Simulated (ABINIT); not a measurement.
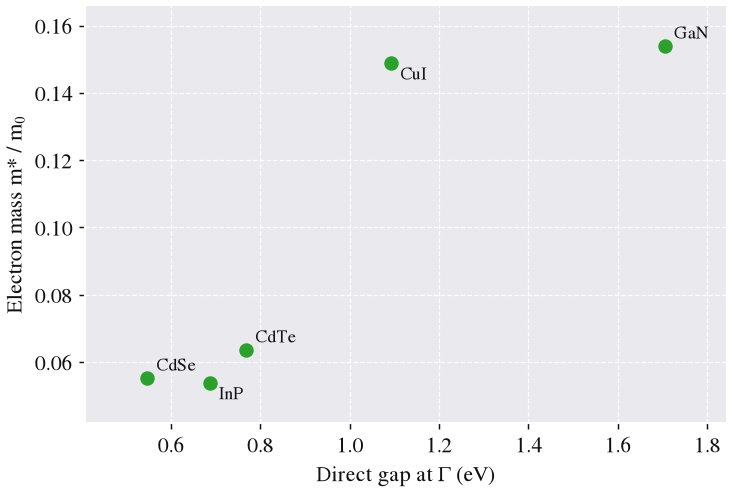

Electron mass at the conduction-band bottom at Γ (harmonic mean of the principal masses, from density-functional perturbation theory in ABINIT) against the direct gap on the same cell, functional and potentials, for zincblende compounds. No spin polarisation, no spin-orbit coupling; potentials: PseudoDojo NC SR PBE v0.4.1 standard and PseudoDojo NC SR PBEsol v0.4.1 standard.

**How does the electron mass follow the gap?**

The two-band k·p rule m0/m* = 1 + Ep/Eg turns each pair into an energy Ep: CdSe 9.3, InP 12.1, CdTe 11.3, CuI 6.3 and GaN 9.4 eV, with a median of 9.4 eV. Ep varies from compound to compound, so the gap fixes the mass only roughly.

| compound | functional | a (Å) | gap at Γ (eV) | m*/m0 |
| --- | --- | --- | --- | --- |
| CdSe | PBE | 6.141 | 0.547 | 0.055 |
| InP | PBE | 5.869 | 0.687 | 0.054 |
| CdTe | PBE | 6.482 | 0.768 | 0.064 |
| CuI | PBE | 6.063 | 1.093 | 0.149 |
| GaN | PBEsol | 4.507 | 1.705 | 0.154 |

This Ep is only what the two-band rule gives at this level of theory; tabulated Kane energies are larger. An understated gap makes such a mass too light. Spin-orbit coupling is left out, which matters for I, Te, In and Se. InP and CdTe: the cell was built from a pattern and not relaxed, so its bond lengths can be off. The usual form of CdSe is wurtzite, though both occur. The usual form of GaN is wurtzite.

Timing: 10 timed runs behind this (inputs of 2 atoms) needed 18 s to 6 min of wall time each (median 86 s), on 1 to 4 threads or MPI ranks of various Arm Neoverse and Intel Xeon processors. For example: PBEsol single point, 18 s on one thread; PBE single point (4 runs), 28 s to 2.8 min each on 1 to 4 threads or MPI ranks. This isn't a like-for-like benchmark. The hosts were shared with other jobs, which can slow a run.
